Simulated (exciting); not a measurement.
## Energy of Cu along an even scaling of the cell

System: Cu (2 atoms in the cell).
Method: Kohn-Sham DFT of a periodic cell, PBE, all-electron LAPW+lo, shipped species files, no spin polarisation (exciting sodium).

The 7 runs differ only in the geometry, by an even scaling of the cell at fixed fractional positions. The structure derives from a Materials Project entry.

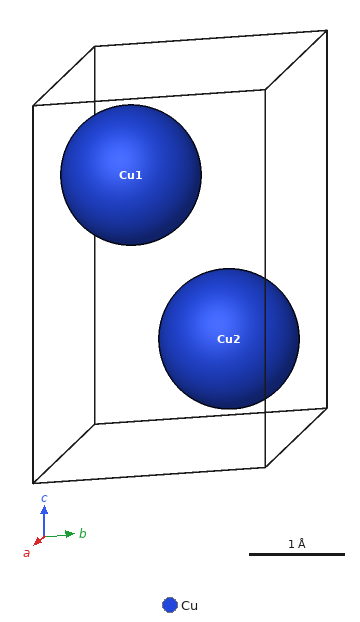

Figure 1. The structure of run 4 (spheres-only view of the cell of the calculation, seen slightly off an axis; atoms are numbered from 1 in the order of the input).

### Input of run 4
```
<input>
  <title>Cu</title>
  <structure speciespath="./" tshift="false">
    <crystal scale="1">
      <basevect>4.788748679248 0.000000000000 0.000000000000</basevect>
      <basevect>-2.394374339624 4.147178008583 0.000000000000</basevect>
      <basevect>0.000000000000 0.000000000000 7.771632858078</basevect>
    </crystal>
    <species speciesfile="Cu.xml" rmt="2">
      <atom coord="0.666666666700 0.333333333300 0.750000000000"/>
      <atom coord="0.333333333300 0.666666666700 0.250000000000"/>
    </species>
  </structure>
  <groundstate do="fromscratch" ngridk="12 12 7" rgkmax="9" gmaxvr="14" lmaxapw="10" lmaxmat="10" lmaxvr="8" xctype="GGA_PBE" stype="Fermi Dirac" swidth="0.00183747" nempty="18" ValenceRelativity="iora*" epsengy="1e-05" epspot="1e-05" maxscl="60" tforce="true" outputlevel="normal"/>
  <properties>
    <chargedensityplot>
      <plot3d>
        <box grid="13 13 21">
          <origin coord="0 0 0"/>
          <point coord="1 0 0"/>
          <point coord="0 1 0"/>
          <point coord="0 0 1"/>
        </box>
      </plot3d>
    </chargedensityplot>
    <elfplot>
      <plot3d>
        <box grid="13 13 21">
          <origin coord="0 0 0"/>
          <point coord="1 0 0"/>
          <point coord="0 1 0"/>
          <point coord="0 0 1"/>
        </box>
      </plot3d>
    </elfplot>
    <exccplot>
      <plot3d>
        <box grid="13 13 21">
          <origin coord="0 0 0"/>
          <point coord="1 0 0"/>
          <point coord="0 1 0"/>
          <point coord="0 0 1"/>
        </box>
      </plot3d>
    </exccplot>
  </properties>
</input>
```

Command:
```bash
OMP_NUM_THREADS=1 exciting_smp
```

Lattice vectors (Å) and fractional positions of run 4:
```
   2.534097    0.000000    0.000000
  -1.267048    2.194592    0.000000
   0.000000    0.000000    4.112571
Cu  0.666667  0.333333  0.750000
Cu  0.333333  0.666667  0.250000
```

Run 6 has the same physical settings and fractional positions; its lattice vectors (Å) are:
```
   2.567444    0.000000    0.000000
  -1.283722    2.223472    0.000000
   0.000000    0.000000    4.166690
```

### Results, with one run withheld

```tsv
run	volume per atom (Å³)	free energy per atom, from the lowest run given (meV)
1	10.749	68.69
2	10.978	43.61
3	11.207	24.72
4	11.436	11.46
5	11.664	3.33
6	11.893	?
7	12.122	0.00
```

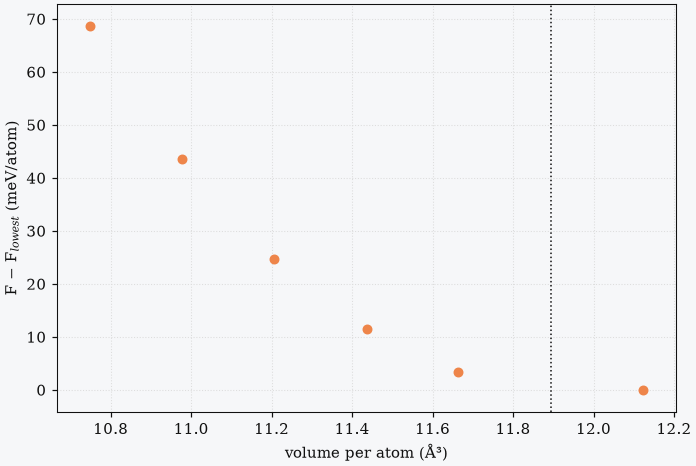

Figure 2. Free energy per atom of the runs given; the dotted line marks run 6.

Fit the runs given and predict run 6.

A cubic polynomial in V^(−2/3) (the Birch–Murnaghan form), fitted to the 6 runs given, misses them by at most 0.02 meV per atom. With x = V^(−2/3) − 0.19807 Å⁻², it reads F = 16.161 + 4763.8 x + 3.3993e+05 x² + 4.6718e+05 x³ (meV per atom). At run 6 it gives −0.38 meV per atom, and the run itself gives −0.31. The fit has its minimum at 11.984 Å³ per atom, where V d²F/dV² gives 143 GPa. Cell shape and fractional positions are held, so this is the stiffness under even scaling; the relaxed bulk modulus wasn't computed.

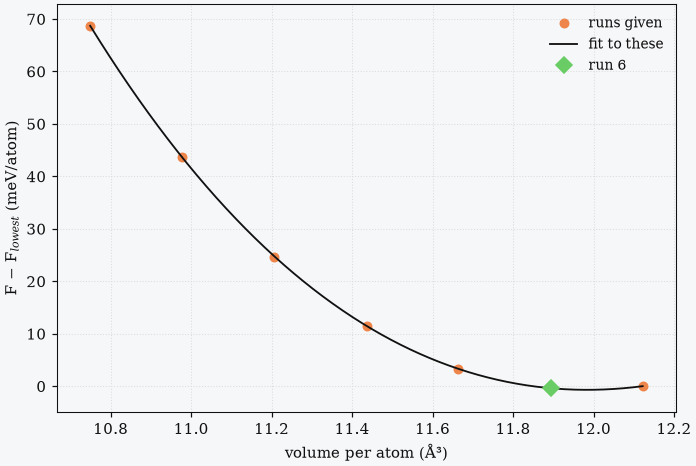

Figure 3. The fit and the withheld run.

### Some lines of the output (run 6)
```
[...]
 DOS at Fermi energy (states/Ha/cell)       :        28.14369584
 Absolute change in total energy   (target) :  0.170044E-03  ( 0.100000E-04)
 Total energy                               :     -3310.06281064
 Fermi energy                               :         0.29231468
 DOS at Fermi energy (states/Ha/cell)       :        28.14369941
 Absolute change in total energy   (target) :  0.114529E-04  ( 0.100000E-04)
 Total energy                               :     -3310.06281096
 DOS at Fermi energy (states/Ha/cell)       :        28.14369803
 Absolute change in total energy   (target) :  0.319812E-06  ( 0.100000E-04)
 Total energy                               :     -3310.06281081
 DOS at Fermi energy (states/Ha/cell)       :        28.14369785
 Absolute change in total energy   (target) :  0.153500E-06  ( 0.100000E-04)
 Total energy                               :     -3310.06281075
 DOS at Fermi energy (states/Ha/cell)       :        28.14369793
```

Wall-clock times with 2 atoms in the input: PBE equation of state (6 runs), 2.2 to 2.7 min each; PBE single point, 3.4 min. They ran on one thread of Intel Xeon Platinum 8259CL (Skylake/Cascade Lake). Each time covers all that its run computed. The hosts were shared with other jobs.
